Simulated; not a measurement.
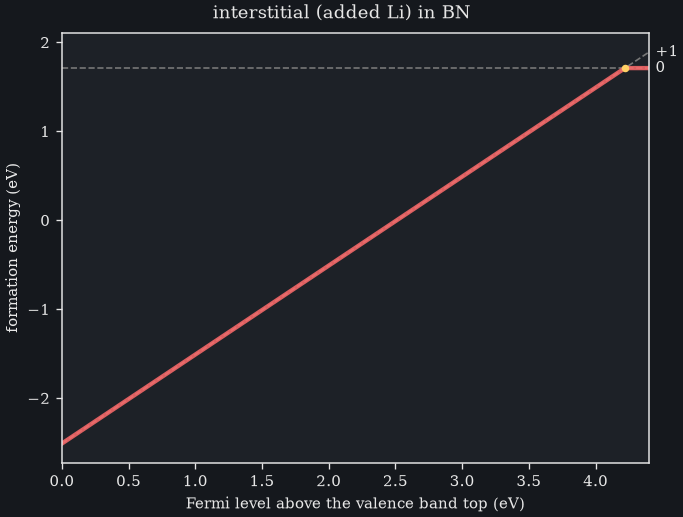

Formation energy of each charge state against the Fermi level for interstitial (added Li) in BN. The thick line follows the lowest charge state; the axis spans the host's computed gap.

The stable charge changes at 4.22 eV (+1/0) above the valence band top. The lowest state is +1 at the valence band top, +1 at mid-gap and 0 at the conduction band bottom, 4.40 eV higher. With the Fermi level at mid-gap the formation energy is −0.3 eV against the elements' standard states.

Calculation: charge states of a point defect in a periodic supercell, each relaxed, energies over the elements' standard states with the Fermi level at the host's valence band top, point-charge and potential alignment terms added, no band filling term, levels over that top; plane waves with PAW datasets; energies extrapolated to zero smearing. Level: PBE, allowed.

```tsv
setting	value
host atoms in supercell	16
wave cutoff	420 eV
k mesh	5×5×3
occupations	Gaussian
smearing width	0.01 eV
k shift	(0, 0, 0) (mesh steps)
start displacement	0 Å
defect kind	interstitial
added element	Li
defect place	(0, 0, 0) (fraction of the host cell vector)
host gap	4.399 eV
static dielectric xx yy zz	(5.47, 5.47, 2.14)
```

Cell as given: a = 2.512 Å, b = 2.512 Å, c = 8.343 Å, α = 90.00°, β = 90.00°, γ = 120.00°; 4 atoms.

Caveats: bands overlap; charged cell in a neutralising background; coarse k mesh; fractional moment from partly filled bands; narrow smearing for a metal; odd k mesh can miss points on the zone edge; small supercell; starting moments lost; symmetry that the supercell leaves at the site kept; weakly bound, no dispersion correction.

Wall time of the runs: PBE single point (16 atoms), 1.2 s; PBE relaxation (2 runs, 17 atoms), 13 to 48 s each. They ran on 4 threads of Arm Neoverse V2. Launch command: `dft run input.yaml --threads 4 --pin off --max-ram 8192MiB --backend cpu --events-out ev --progress --plain --runs-dir out`. The times give a sense of scale, and aren't a controlled comparison. The machines were shared, and the program was a development build.
